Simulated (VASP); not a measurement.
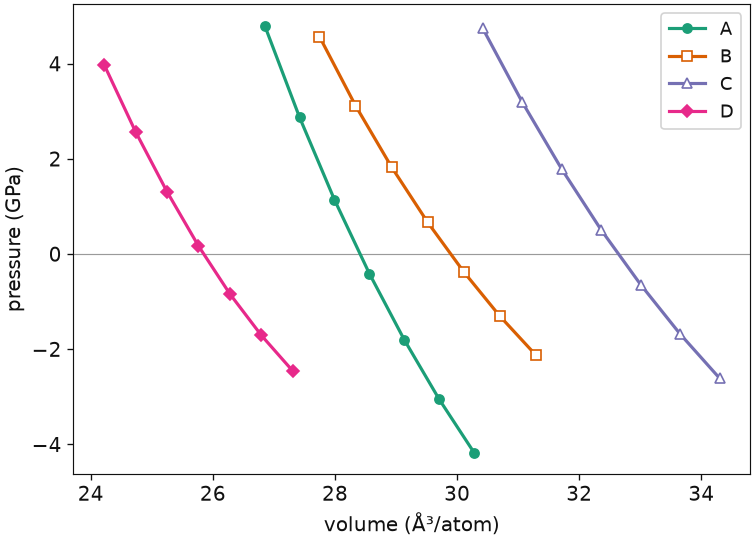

The picture above shows the pressure against volume, with one curve for each compound, for BaSi₂, HfTe₂, NbTe₂ and SiTe₂ (all in space group P-3m1 (No. 164)). The labels are replaced by letters.

How it was computed, with VASP 6.6.1: plane-wave DFT, no spin polarisation; energies at scaled volumes of the given cell, shape and fractions fixed, counted from the fit's minimum, third-order Birch-Murnaghan fit. Level: PBE.

```json
{"setting": "occupations", "value": "Fermi–Dirac"}
{"setting": "smearing width", "value": "0.05 eV"}
{"setting": "potentials", "value": "VASP PAW PBE potentials, recommended"}
{"setting": "wave cutoff", "value": "520 eV"}
```

**Which letter stands for which compound?**

A: NbTe2; B: SiTe2; C: HfTe2; D: BaSi2.

Keep in mind: shape and atomic fractions are frozen while scaling, which makes layered, chain and framework solids too stiff.

Wall time of the runs with 3 atoms in the input: PBE equation of state (28 runs), 48 s to 9.1 min each; PBE single point (4 runs), 56 to 89 s each. They ran on one MPI rank of various AMD EPYC and Intel Xeon processors. This isn't a like-for-like benchmark. The hosts were shared, so the times are rough.
